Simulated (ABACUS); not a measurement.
## A series of single points on ZrS

System: ZrS (Fm-3m, 2 atoms in the cell).
Method: Kohn-Sham DFT of a periodic cell, PBE, PseudoDojo NC SR 0.4.1 PBE standard, no spin polarisation (ABACUS 3.10.1).

The 7 runs differ only in the geometry, by an even scaling of the cell at fixed fractional positions. The structure derives from an entry of the Crystallography Open Database.

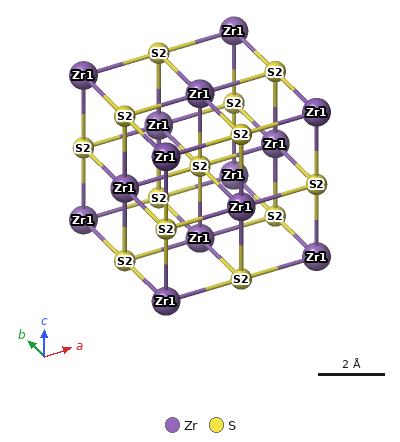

Figure 1. The structure of run 4 (ball-and-stick view of the cell 4 times as large as that of the calculation, set on its symmetry axes, seen at an oblique angle; atoms are numbered from 1 in the order of the input).

### The input of run 4
```
INPUT_PARAMETERS
suffix              ZrS
calculation         scf
basis_type          lcao
pseudo_dir          ./
orbital_dir         ./
symmetry            1
dft_functional      pbe
ecutwfc             100
pseudo_rcut         10
nspin               1
nbands              13
ks_solver           genelpa
smearing_method     fd
smearing_sigma      0.00367493
scf_thr             1e-07
scf_nmax            100
mixing_type         broyden
mixing_beta         0.7
cal_force           1
cal_stress          1
out_mul             1
```

### File STRU of run 4
```
ATOMIC_SPECIES
Zr 91.2240 Zr.upf
S 32.0600 S.upf

NUMERICAL_ORBITAL
Zr_confined-atom_8au_3s2p2d1f.orb
S_confined-atom_7au_2s2p1d.orb

LATTICE_CONSTANT
1.8897261246

LATTICE_VECTORS
0.0000000000 2.6250000000 2.6250000000
2.6250000000 0.0000000000 2.6250000000
2.6250000000 2.6250000000 0.0000000000

ATOMIC_POSITIONS
Direct

Zr
0.0
1
0.0000000000 0.0000000000 0.0000000000 1 1 1

S
0.0
1
0.5000000000 0.5000000000 0.5000000000 1 1 1
```

### File KPT of run 4
```
K_POINTS
0
Gamma
9 9 9 0 0 0
```

Command:
```bash
OMP_NUM_THREADS=1 mpirun -np 4 abacus > log
```

Run 5 differs from it as follows:
```diff
-0.0000000000 2.6250000000 2.6250000000
-2.6250000000 0.0000000000 2.6250000000
-2.6250000000 2.6250000000 0.0000000000
+0.0000000000 2.6423846126 2.6423846126
+2.6423846126 0.0000000000 2.6423846126
+2.6423846126 2.6423846126 0.0000000000
```

### Results, with one run withheld

```csv
run,volume per atom (Å³),"free energy per atom, from the lowest run given (meV)",pressure (GPa)
1,17.003,24.32,8.47
2,17.364,9.14,5.04
3,17.726,1.29,1.97
4,18.088,0.00,−0.77
5,18.450,?,?
6,18.811,14.33,−5.41
7,19.173,28.81,−7.37
```

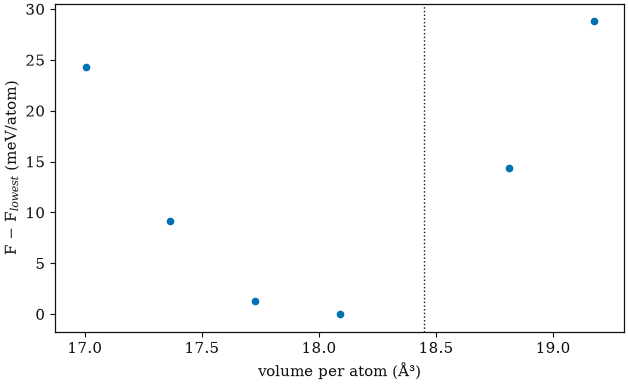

Figure 2. Free energy per atom of the runs given; the dotted line marks run 5.

Fit the runs given and predict run 5.

A cubic polynomial in V^(−2/3) (the Birch–Murnaghan form), fitted to the 6 runs given, misses them by at most 0.01 meV per atom. With x = V^(−2/3) − 0.14559 Å⁻², it reads F = −0.25541 − 167.41 x + 7.9131e+05 x² + 1.7217e+06 x³ (meV per atom). At run 5 it gives 4.56 meV per atom, and the run itself gives 4.54. The slope of the fit gives a pressure −dF/dV of −3.23 GPa there, and the run prints −3.22 GPa. The fit has its minimum at 17.982 Å³ per atom, where V d²F/dV² gives 133 GPa: the bulk modulus at this level, since symmetry fixes the shape and the positions.

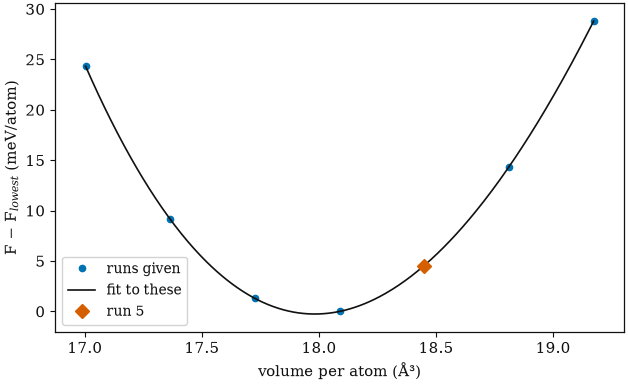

Figure 3. The fit and the withheld run.

### Some lines of the output (run 5)
```
[...]
                             Volume (A^3) = 36.8993
 E_Fermi        1.0665819909         14.5115924604
 E_Fermi        1.0467217418         14.2413799092
 E_Fermi        1.0550574378         14.3547928708
 E_Fermi        1.0548563063         14.3520563364
 E_Fermi        1.0550320980         14.3544481054
 E_Fermi        1.0550185058         14.3542631748
 E_Fermi        1.0550277168         14.3543884971
 E_KS(sigma->0) -123.5098396018      -1680.4375776507
 E_Fermi        1.0550276027         14.3543869436
 final etot is -1680.4437404 eV
 EFERMI = 14.354386944 eV
 TOTAL-PRESSURE: -32.245664 KBAR
 !FINAL_ETOT_IS -1680.4437404307564066 eV
```

Notes: Points of doubt noted for this run: home made orbitals.

Wall time of the runs with 2 atoms in the input: PBE equation of state (6 runs), 4.8 to 5.7 s each; PBE single point, 5.2 s. They ran on 4 MPI ranks of Intel Xeon Platinum 8488C (Sapphire Rapids). The times give a sense of scale, and aren't a controlled comparison. The hosts were shared with other jobs, which can slow a run.
